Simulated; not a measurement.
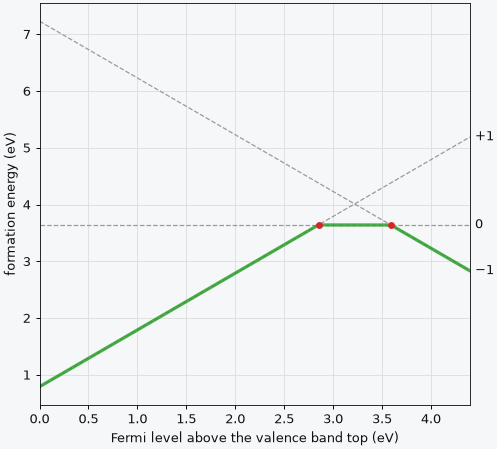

Formation energy of each charge state against the Fermi level for substitution (removed B, added Ti) in BN. The thick line follows the lowest charge state; the axis spans the host's computed gap.

The stable charge changes at 2.85 eV (+1/0) and 3.59 eV (0/−1) above the valence band top. The lowest state is +1 at the valence band top, +1 at mid-gap and −1 at the conduction band bottom, 4.40 eV higher. With the Fermi level at mid-gap the formation energy is 3.0 eV against the elements' standard states.

Computed with an electronic-structure code: charge states of a point defect in a periodic supercell, each relaxed, energies over the elements' standard states with the Fermi level at the host's valence band top, point-charge and potential alignment terms added, no band filling term, levels over that top; plane waves with PAW datasets; energies extrapolated to zero smearing. Level: PBE, allowed.

host atoms in supercell 36; wave cutoff 420 eV; k mesh 2×2×2; occupations Gaussian; smearing width 0.01 eV; k shift (0, 0, 0) (mesh steps); start displacement 0.05 Å; defect kind substitution; removed element B; added element Ti; defect place (0.3333, 0.6667, 0.25) (fraction of the host cell vector); host gap 4.399 eV; static dielectric xx yy zz (5.47, 5.47, 2.14).

Cell as given: a = 2.512 Å, b = 2.512 Å, c = 8.343 Å, α = 90.00°, β = 90.00°, γ = 120.00°; 4 atoms.

Caveats: a crossing between the sampled k points may be missed; atoms far too close; charged cell in a neutralising background; coarse k mesh; potential alignment in doubt; random start near the defect, other minima possible; small supercell; starting moments lost.

Wall time of the runs with 36 atoms in the input: PBE single point, 3 s on 4 threads of AMD EPYC 7R43 (Zen 3); PBE relaxation (3 runs), 2 to 7.7 min each on 4 threads of Arm Neoverse V2. Launch command: `dft run input.yaml --threads 4 --pin off --max-ram 10240MiB --backend cpu --events-out ev --progress --plain --runs-dir out`. The times give a sense of scale, and aren't a controlled comparison. The machines were shared, and the program was a development build.
